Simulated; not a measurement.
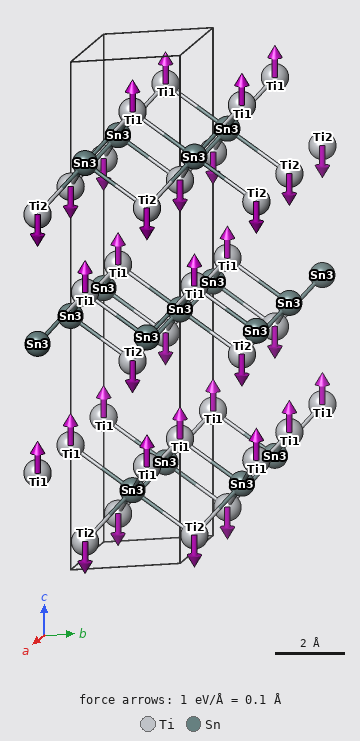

A changed version of a symmetric starting cell of Ti$_{2}$Sn (made from another compound by putting Sn in place of C), with the computed forces as purple arrows. Besides, all lengths are scaled by −2.2 % (volume −6.6 %). A ball-and-stick model of the conventional cell (3 times the calculation's cell), repeated 2 × 2 × 1 with one cell outlined, seen slightly off an axis. Lengths and directions refer to the drawn axes.

These are results of an electronic-structure code, DFT PBEsol, scalar-relativistic, plane waves, PAW, not measurements. Set-up: plane-wave cutoff 420 eV; k-point mesh 15 × 15 × 15; occupations gaussian; smearing width 0.1 eV; no spin polarisation.

**Describe the distortion and the response.**

The atoms keep their fractional coordinates. No relaxation follows. The starting cell wasn't computed here and needn't be at equilibrium, so the pressure needn't be due to the change alone. The pressure is 80.4 GPa (not all of it need come from the change, since the unchanged cell can be under pressure at this level too). The principal stresses (compression positive) are 62.0 GPa along c and 89.5 GPa across it. The largest forces, 9.9 eV/Å, act on Ti1 and Ti2; on Ti1 it points along +c. Near-neighbour distances before and after: Sn–Ti 2.314 → 2.262 Å. The space group stays R-3m (No. 166).

Cost: the PBEsol single point behind this (3 atoms in its input) took 22 s of wall time on one thread (processor not recorded). Command: `dft run input.yaml --threads 1 --pin off --max-ram 1331MiB --backend cpu --events-out ev --progress --plain --runs-dir out`. The program was a development build.
